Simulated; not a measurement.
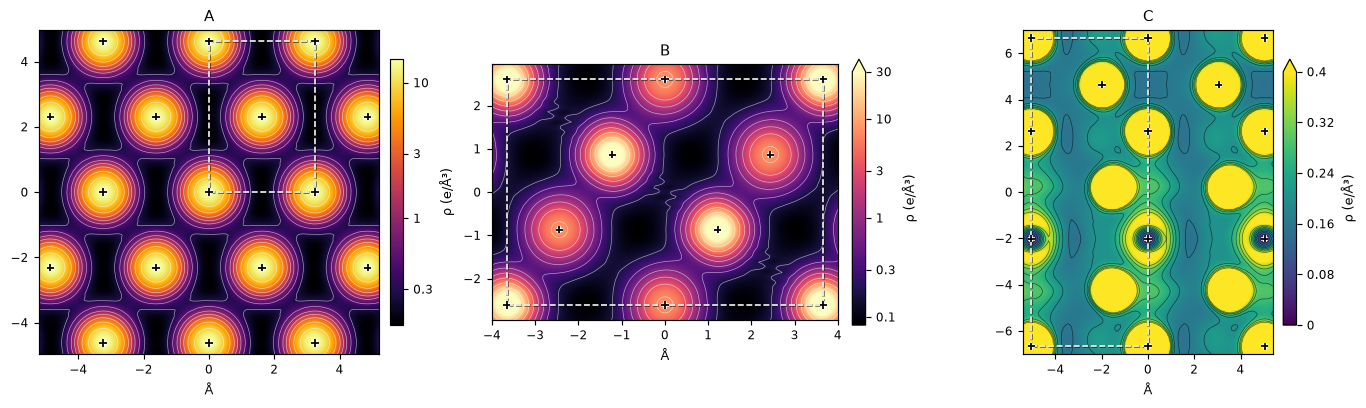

The valence charge density (pseudo) of 3 systems, each on a plane through atoms (crosses mark nuclei in the plane).

Computed with DFT PBEsol, scalar-relativistic, plane waves, PAW.

System 1: Au, the (010) plane of the conventional cell. Space group Fmmm; a structure from a database of computed crystals, not necessarily the ambient phase; changed on purpose from its base cell (strain +0.0150 x Voigt [0, 0, 0, 0, 0, 1], atoms carried along); computed without spin polarisation.

```yaml
crystal:
  lattice:
    - [0.00000, 0.00000, 3.24215]
    - [3.21783, -3.21783, 0.00000]
    - [3.26646, 3.26646, 0.00000]
  atoms:
    - { symbol: Au, position: [0.00000, 0.00000, 0.00000] }
    - { symbol: Au, position: [0.50000, 0.50000, 0.00000] }
    - { symbol: Au, position: [0.00000, 0.50000, 0.50000] }
    - { symbol: Au, position: [0.50000, 0.00000, 0.50000] }
```

System 2: Ti5Si, the (010) plane of the conventional cell. Space group R32; a cell that goes back to a database of computed crystals (as listed there, or changed since), not necessarily the ambient phase; computed pressure about −4 GPa in this cell; computed without spin polarisation.

```
CELL_PARAMETERS angstrom
5.04568 0.00000 0.00000
-2.52284 4.36969 0.00000
0.00000 0.00000 13.32271
ATOMIC_POSITIONS crystal
Ti 0.00000 0.00000 0.15144
Ti 0.66667 0.33333 0.48477
Ti 0.33333 0.66667 0.81811
Ti 0.60535 0.00000 0.00000
Ti 0.27202 0.33333 0.33333
Ti 0.93868 0.66667 0.66667
Ti 0.00000 0.60535 0.00000
Ti 0.66667 0.93868 0.33333
Ti 0.33333 0.27202 0.66667
Ti 0.66667 0.33333 0.18189
Ti 0.33333 0.66667 0.51523
Ti 0.00000 0.00000 0.84856
Ti 0.39465 0.39465 0.00000
Ti 0.06132 0.72798 0.33333
Ti 0.72798 0.06132 0.66667
Si 0.33333 0.66667 0.16667
Si 0.00000 0.00000 0.50000
Si 0.66667 0.33333 0.83333
```

System 3: CoO, the (110) plane of the conventional cell. Space group R-3m; a cell that goes back to a database of computed crystals (as listed there, or changed since), not necessarily the ambient phase; computed pressure about −9 GPa in this cell; the program warned that a starting moment wasn't kept; spin-polarised.

Q: Match each panel to its system.

A: Panel A is system 1, Au: the plane holds Au. Au–Au (2.82 Å): ρ is about 0.32 e/Å³ halfway. Panel B is system 3, CoO: the plane holds Co and O. Co–O (2.12 Å): the density is about 0.43 e/Å³ at the midpoint. Panel C is system 2, Ti5Si: the plane holds Ti and Si. Ti–Ti (2.83 Å): ρ at the midpoint is about 0.18 e/Å³.

Run times: 3 timed runs behind this (PBEsol single point) needed 14 s to 3 min of wall time each, on one thread of various AMD EPYC and Intel Xeon processors. Launch command: `dft run input.yaml --threads 1 --pin off --max-ram 2560MiB --backend cpu --events-out ev --progress --plain --runs-dir out`. The hosts were shared, and the program was a development build.
